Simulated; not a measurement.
**Two runs on In16TeO23**

System: In16TeO23 (defect cell, 40 atoms in the cell, total charge +1).
Method of the first run: DFT PBE, scalar-relativistic, plane waves, PAW, spin-polarised.

The structure derives from a Materials Project entry. Text and figures count atoms from 1; the logs count them from 0 in places.

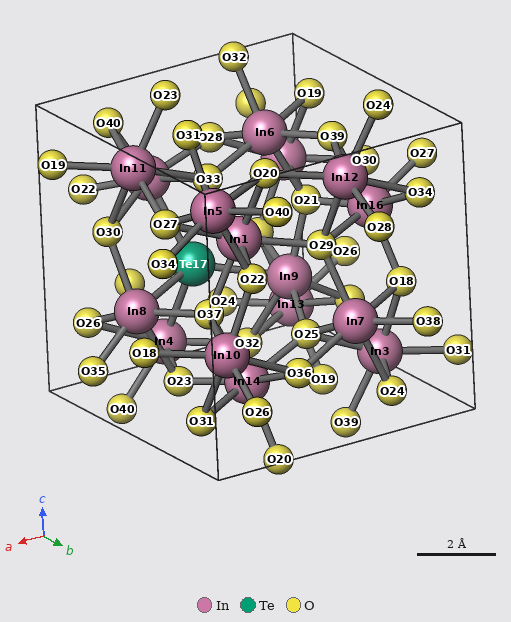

**Figure 1.** The input geometry (ball-and-stick view of the cell of the calculation, seen at an oblique angle; bonded neighbours outside the cell are drawn too; atoms are numbered from 1 in the order of the input). An atom can appear more than once, as a periodic image.

Input file, the first run:
```yaml
crystal:
  lattice:
    - [-5.5752353406, -3.2188636247, 4.9190313798]
    - [5.5752353406, -3.2188636247, 4.9190313798]
    - [0.0, 6.4377272494, 4.9190313798]
  atoms:
    - { symbol: In, position: [0.6458336504, 0.635824317, 0.6420978135] }
    - { symbol: In, position: [0.1449948961, 0.1391067531, 0.6463366378] }
    - { symbol: In, position: [0.1417401166, 0.6622251858, 0.1316271176] }
    - { symbol: In, position: [0.6350336922, 0.1337802706, 0.1243015593], spin: 0.2 }
    - { symbol: In, position: [0.8688369624, 0.8382277339, 0.8588082392] }
    - { symbol: In, position: [0.354230925, 0.3614020085, 0.8554495984] }
    - { symbol: In, position: [0.3583725085, 0.8648762247, 0.3546754129] }
    - { symbol: In, position: [0.8796751028, 0.3634137209, 0.3619888626], spin: 0.2 }
    - { symbol: In, position: [0.3049750544, 0.391747711, 0.3491529497], spin: 0.2 }
    - { symbol: In, position: [0.8567121909, 0.8629000088, 0.3582274042] }
    - { symbol: In, position: [0.8677296948, 0.3643456394, 0.8600203204] }
    - { symbol: In, position: [0.3624070133, 0.8504140687, 0.8550095394] }
    - { symbol: In, position: [0.140471707, 0.1362537366, 0.1328635609] }
    - { symbol: In, position: [0.64220252, 0.6375838402, 0.1438509647] }
    - { symbol: In, position: [0.6555558553, 0.1153771491, 0.695176558], spin: 0.2 }
    - { symbol: In, position: [0.1455441032, 0.6502662332, 0.6381703591] }
    - { symbol: Te, position: [0.5837924374, 0.2503905261, 0.4185386304], spin: 0.2 }
    - { symbol: O, position: [0.1036156517, 0.751119915, 0.3939839237] }
    - { symbol: O, position: [0.1050310051, 0.2502653052, 0.895500245] }
    - { symbol: O, position: [0.6065513053, 0.7493948282, 0.89693439] }
    - { symbol: O, position: [0.2336237239, 0.4033452544, 0.6034921162] }
    - { symbol: O, position: [0.7608535634, 0.8867262019, 0.609626683] }
    - { symbol: O, position: [0.7533857617, 0.3989083807, 0.097550645] }
    - { symbol: O, position: [0.254704954, 0.9007378141, 0.0962608938] }
    - { symbol: O, position: [0.3908053095, 0.6138664221, 0.239621074] }
    - { symbol: O, position: [0.9028770521, 0.1015909105, 0.2470889584] }
    - { symbol: O, position: [0.9042791105, 0.5998336964, 0.7457500531] }
    - { symbol: O, position: [0.397275182, 0.0972794624, 0.7668690708] }
    - { symbol: O, position: [0.4040593131, 0.7503094624, 0.5964457473] }
    - { symbol: O, position: [0.9060074969, 0.2504047078, 0.6112410046] }
    - { symbol: O, position: [0.8970328028, 0.7501967076, 0.1035073434] }
    - { symbol: O, position: [0.389259626, 0.2501217003, 0.0944120245] }
    - { symbol: O, position: [0.6052194796, 0.3983138799, 0.7686514873] }
    - { symbol: O, position: [0.1075356458, 0.8951956369, 0.7507127004] }
    - { symbol: O, position: [0.0894381517, 0.4120711172, 0.2201514378] }
    - { symbol: O, position: [0.602174397, 0.8912185671, 0.2419025686] }
    - { symbol: O, position: [0.7584489402, 0.6092620704, 0.398311796] }
    - { symbol: O, position: [0.2317138709, 0.1022140439, 0.3954094116] }
    - { symbol: O, position: [0.2499444349, 0.6054069433, 0.8929753627] }
    - { symbol: O, position: [0.7805197986, 0.0883702924, 0.9110284868] }
  host:
    lattice:
      - [2.7876176703, 1.6094318124, 4.9190313798]
      - [-2.7876176703, 1.6094318124, 4.9190313798]
      - [0.0, -3.2188636247, 4.9190313798]
    atoms:
      - { symbol: In, position: [0.6427970986, 0.6427970986, 0.6427970986] }
      - { symbol: In, position: [0.8572029014, 0.8572029014, 0.8572029014] }
      - { symbol: In, position: [0.3572029014, 0.3572029014, 0.3572029014] }
      - { symbol: In, position: [0.1427970986, 0.1427970986, 0.1427970986] }
      - { symbol: O, position: [0.0465672018, 0.75, 0.4534327982] }
      - { symbol: O, position: [0.75, 0.4534327982, 0.0465672018] }
      - { symbol: O, position: [0.4534327982, 0.0465672018, 0.75] }
      - { symbol: O, position: [0.9534327982, 0.25, 0.5465672018] }
      - { symbol: O, position: [0.5465672018, 0.9534327982, 0.25] }
      - { symbol: O, position: [0.25, 0.5465672018, 0.9534327982] }
total_charge: 1
basis:
  ecutwfc: 420
  xc_grid: 2
kpoints:
  mp_grid: { grid: [2, 2, 2], shift: [0.5, 0.5, 0.5] }
hamiltonian:
  xc: pbe
scf:
  occupations: { method: gaussian, width: 0.01 }
output:
  forces: true
  stress: false
  eigenvalues: true
  populations: true
  charged_corrections:
    defect_position: [0.6017164, 0.25, 0.3982836]
    epsilon: [[12.9761, 0.0, 0.0], [0.0, 12.9761, 0.0], [0.0, 0.0, 16.5193]]
magnetization:
  spin_polarized: true
relax:
  adjacent_minimum: "off"
  f_tol: 0.025
  max_steps: 45
```

Command:
```bash
dft run input.yaml --threads 4 --pin off --max-ram 10240MiB --backend cpu --events-out ev --progress --plain --runs-dir out
```

Hardware: 4 threads of Intel Xeon (Granite Rapids), 32 GiB of memory available, shared host.

Output, shortened to warnings, some set-up lines, iterations and results (the first run):
```
Basis set: ecut = 420 eV, 10397 PW (Γ), exchange–correlation on 120×120×120 points (8 copies of the dense FFT grid, shifted against one another)
Symmetry: 1 space group operations
k-points: 4 of 8 (time reversal used)
Initial density: superposition of atomic densities (chi_scale 0.1, normalization cell, long waves kept (reshape's long-wave potential 0.51 eV rms))
[...]
SCF iter   1: F=—  HF=-109610.973441 eV  |F-HF|=—  |Δ(HF+E_count)|=         —  Δρ=3.81e-2 (↑3.45e-2 ↓3.81e-2)  dr2=2.63e1  dr2_m=1.24e-1  M=0.125 μB ∫|m|=0.141 μB  β_m=0.30  …
SCF iter   2: F=—  HF=-109607.996255 eV  |F-HF|=—  |Δ(HF+E_count)|=    2.98e0  Δρ=2.73e-2 (↑2.51e-2 ↓2.73e-2)  dr2=1.52e1  dr2_m=6.46e-2  M=0.425 μB ∫|m|=0.425 μB  β_m=0.30  …
SCF iter   3: F=—  HF=-109604.024347 eV  |F-HF|=—  |Δ(HF+E_count)|=    3.97e0  Δρ=7.39e-3 (↑7.34e-3 ↓7.39e-3)  dr2=2.18e0  dr2_m=3.02e-2  M=0.102 μB ∫|m|=0.120 μB  β_m=0.30  …
SCF iter   4: F=—  HF=-109603.895819 eV  |F-HF|=—  |Δ(HF+E_count)|=   1.29e-1  Δρ=6.02e-3 (↑6.02e-3 ↓5.77e-3)  dr2=1.25e0  dr2_m=2.40e-2  M=0.580 μB ∫|m|=0.583 μB  β_m=0.30  …
SCF iter   5: F=—  HF=-109603.885645 eV  |F-HF|=—  |Δ(HF+E_count)|=   1.02e-2  Δρ=4.63e-3 (↑4.63e-3 ↓4.26e-3)  dr2=6.93e-1  dr2_m=2.76e-2  M=0.876 μB ∫|m|=0.881 μB  β_m=0.30  …
[... 135 lines ...]
SCF iter   6: F=—  HF=-109604.220660 eV  |F-HF|=—  |Δ(HF+E_count)|=   4.79e-7  Δρ=3.52e-6 (↑3.00e-6 ↓3.52e-6)  dr2=2.34e-7  dr2_m=7.06e-9  M=1.000 μB ∫|m|=1.083 μB  β_m=0.69  …
SCF iter   7: F=-109604.220660 eV  HF=-109604.220660 eV  |F-HF|=4.34e-9  |Δ(HF+E_count)|=   5.54e-8  Δρ=1.50e-6 (↑1.48e-6 ↓1.50e-6)  dr2=4.24e-8  dr2_m=7.29e-10  M=1.000 μB …
SCF iter   8: F=-109604.220660 eV  HF=-109604.220660 eV  |F-HF|=5.56e-9  |Δ(HF+E_count)|=   1.22e-8  Δρ=8.65e-7 (↑8.15e-7 ↓8.65e-7)  dr2=1.40e-8  dr2_m=1.73e-10  M=1.000 μB …
SCF 14 converged in 8 iterations: F = -109604.220660 eV  dr2 = 1.40e-8
relax step  14: F+E_penalty+E_count = -109604.22066013 eV  Δ(F+E_penalty+E_count) = -5.733e-4 eV  max|allowed force component| = 9.504e-3 eV/Å  Δτ_max = 0.0097 Å  (8 SCF …
SCF converged after 8 iterations
Magnetization: 1.0000 μB (181.0000 up, 180.0000 down)
Absolute magnetization: 1.0867 μB (∫|ρ↑−ρ↓|, with the PAW one-centre terms)
Spin contamination: 0.0026 ħ² per cell (⟨S²⟩ above its minimum at these occupations)
Per-site moments (μB) at R_I (Å): [(-7.91186483249803e-5, 0.8870528271056765), (0.001324042718514528, 0.875808970408029), (8.888542715316175e-5, 0.8553643145860736), (-0.00027268809275007855, 0.8376745430292647), (0.00014456919179892247, 0.8703368832486096), (0.0006039123608337763, …
Free energy (F): -109604.220660 eV
Harris-Foulkes:  -109604.220660 eV  (|F-HF|=5.56e-9)
Internal energy: -109604.220660 eV  (E = F + TS)
E sigma→0 (E₀):  -109604.220660 eV
Fermi energy:    10.280620 eV
--- Per-component energies (eV) ---
  E_band       = -109.066888
  E_kinetic    = 8126.337476
  E_local      = -24311.533786  (includes V_loc(G=0)·N_el)
  E_nonlocal   = 6732.394242
  E_hartree    = 9679.813512
  E_xc         = -5237.208392
  E_vxc        = -3827.683968  (∫ρ·V_xc dr)
  E_paw        = -74865.187283  (= ΣΔE_a)
  E_vpaw       = -6188.262449  (= ΣTr[D̂ρ^β])
  E_aug_tail   = 0.055598  (compensation charges beyond the density's cutoff)
[...]
```

The second run used a changed input.

The two runs side by side:

| quantity | the first run | the second run |
| --- | --- | --- |
| outcome | converged | converged |
| free energy per atom (eV) | −2740.1055 | −2739.5617 |
| gap on the mesh (eV) | 0.42 | 0.00 |
| net moment of the cell (μB) | 1.00 | 0.00 |
| absolute moment of the cell (μB) | 1.09 | 0.00 |
| largest force (eV/Å) | 0.012 | 0.013 |
| SCF iterations | 117 | 37 |
| irreducible k-points | 4 | 4 |
| wall time (shared host) | 6 min | 1.7 min |

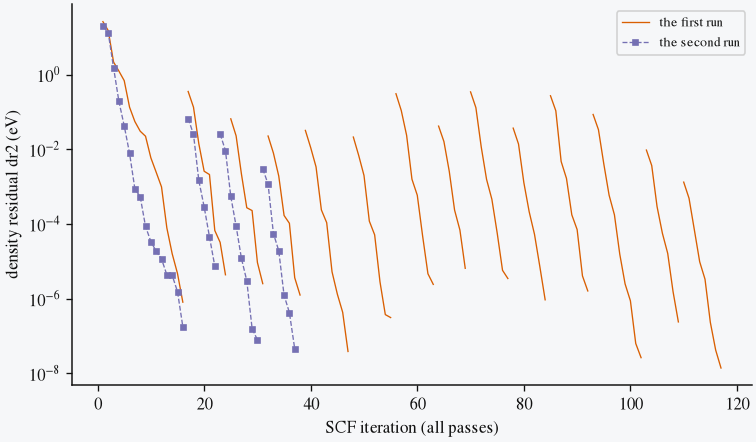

**Figure 2.** Convergence of the two runs: density residual dr2 against the SCF iteration. A break in a curve parts two SCF passes. The first run takes 117 iterations in all, and the second run takes 37.

What was changed in the input?

The change (lines with − go, lines with + come):
```diff
-total_charge: 1
+total_charge: -1
```

The total energies belong to different systems, so their difference says nothing on which is more stable or more accurate. The gap of 0.42 eV on the mesh closes. The net moment of the cell goes from 1.00 to 0.00 μB. A charged cell is computed with a uniform neutralising background, so its energy and pressure depend on the cell and aren't those of a real crystal. The SCF takes 37 iterations over all geometry steps against 117. On the same kind of shared host the second run took about 0.29 times as long.

Output, shortened to warnings, some set-up lines, iterations and results (the second run):
```
WARN: the starting moments were not kept: the SCF closed with an absolute magnetisation of 5.1e-3 μB, where they sum to 1 μB in size (5 sites). That is at most 0.1 of that sum. Measured as dr2_m measures the in/out step, that magnetisation stands 5.4e-7 eV from none, at or under the dr2_threshold of 1.6e-5 eV: it is no larger than a step whose dr2_m would equal this threshold. The system may hold …
Basis set: ecut = 420 eV, 10397 PW (Γ), exchange–correlation on 120×120×120 points (8 copies of the dense FFT grid, shifted against one another)
Symmetry: 1 space group operations
k-points: 4 of 8 (time reversal used)
Initial density: superposition of atomic densities (chi_scale 0.1, normalization cell, long waves kept (reshape's long-wave potential 0.51 eV rms))
[...]
SCF iter   1: F=—  HF=-109587.456931 eV  |F-HF|=—  |Δ(HF+E_count)|=         —  Δρ=3.35e-2 (↑3.00e-2 ↓3.35e-2)  dr2=2.03e1  dr2_m=1.23e-1  M=0.448 μB ∫|m|=0.454 μB  β_m=0.30  …
SCF iter   2: F=—  HF=-109585.803002 eV  |F-HF|=—  |Δ(HF+E_count)|=    1.65e0  Δρ=2.47e-2 (↑2.21e-2 ↓2.47e-2)  dr2=1.32e1  dr2_m=6.14e-2  M=0.463 μB ∫|m|=0.471 μB  β_m=0.30  …
SCF iter   3: F=—  HF=-109582.547444 eV  |F-HF|=—  |Δ(HF+E_count)|=    3.26e0  Δρ=6.78e-3 (↑6.78e-3 ↓6.24e-3)  dr2=1.54e0  dr2_m=3.06e-2  M=0.404 μB ∫|m|=0.413 μB  β_m=0.30  …
SCF iter   4: F=—  HF=-109582.408032 eV  |F-HF|=—  |Δ(HF+E_count)|=   1.39e-1  Δρ=3.09e-3 (↑3.09e-3 ↓3.06e-3)  dr2=1.94e-1  dr2_m=1.52e-2  M=0.322 μB ∫|m|=0.331 μB  β_m=0.30  …
SCF iter   5: F=—  HF=-109582.417014 eV  |F-HF|=—  |Δ(HF+E_count)|=   8.98e-3  Δρ=2.03e-3 (↑1.85e-3 ↓2.03e-3)  dr2=4.27e-2  dr2_m=7.61e-3  M=0.265 μB ∫|m|=0.274 μB  β_m=0.30  …
[... 35 lines ...]
SCF iter   5: F=—  HF=-109582.467576 eV  |F-HF|=—  |Δ(HF+E_count)|=   1.15e-6  Δρ=7.22e-6 (↑7.01e-6 ↓7.22e-6)  dr2=1.24e-6  dr2_m=3.50e-9  M=-0.000 μB ∫|m|=0.000 μB  β_m=0.73 …
SCF iter   6: F=—  HF=-109582.467576 eV  |F-HF|=—  |Δ(HF+E_count)|=   8.67e-8  Δρ=4.73e-6 (↑4.73e-6 ↓4.71e-6)  dr2=4.27e-7  dr2_m=4.99e-10  M=-0.000 μB ∫|m|=0.000 μB  …
SCF iter   7: F=-109582.467576 eV  HF=-109582.467576 eV  |F-HF|=5.59e-9  |Δ(HF+E_count)|=   9.66e-9  Δρ=1.51e-6 (↑1.51e-6 ↓1.46e-6)  dr2=4.58e-8  dr2_m=8.87e-11  M=-0.000 μB …
SCF 4 converged in 7 iterations: F = -109582.467576 eV  dr2 = 4.58e-8
relax step   4: F+E_penalty+E_count = -109582.46757580 eV  Δ(F+E_penalty+E_count) = -2.372e-3 eV  max|allowed force component| = 1.148e-2 eV/Å  Δτ_max = 0.0143 Å  (7 SCF …
SCF converged after 7 iterations
Magnetization: -0.0000 μB (181.5000 up, 181.5000 down)
Absolute magnetization: 0.0000 μB (∫|ρ↑−ρ↓|, with the PAW one-centre terms)
Spin contamination: 0.0000 ħ² per cell (⟨S²⟩ above its minimum at these occupations)
Per-site moments (μB) at R_I (Å): [(-2.3355573605661165e-8, 0.885643980770675), (-1.567730531064456e-8, 0.874194563373542), (-1.810275623998688e-8, 0.8636786869705003), (-2.0205291126351112e-8, 0.8510071113586236), (-1.7645784324421893e-8, 0.8636194084191547), (-1.8677847723865213e-8, …
Free energy (F): -109582.467576 eV
Harris-Foulkes:  -109582.467576 eV  (|F-HF|=5.59e-9)
Internal energy: -109582.466495 eV  (E = F + TS)
E sigma→0 (E₀):  -109582.467035 eV
Entropy (-TS):   -0.001081 eV (-0.027 meV/atom)
Fermi energy:    11.734214 eV
--- Per-component energies (eV) ---
  E_band       = -81.293813
  E_kinetic    = 8160.365686
  E_local      = -24266.534379  (includes V_loc(G=0)·N_el)
  E_nonlocal   = 6737.205451
  E_hartree    = 9664.912076
  E_xc         = -5262.024992
  E_vxc        = -3859.641493  (∫ρ·V_xc dr)
  E_paw        = -74862.830210  (= ΣΔE_a)
  E_vpaw       = -6182.568337  (= ΣTr[D̂ρ^β])
[...]
```

For both runs: The cell is charged and computed with a neutralising background, so its energy and pressure depend on the cell and aren't those of a real crystal. For the second run: Warnings: starting moments were lost or changed.
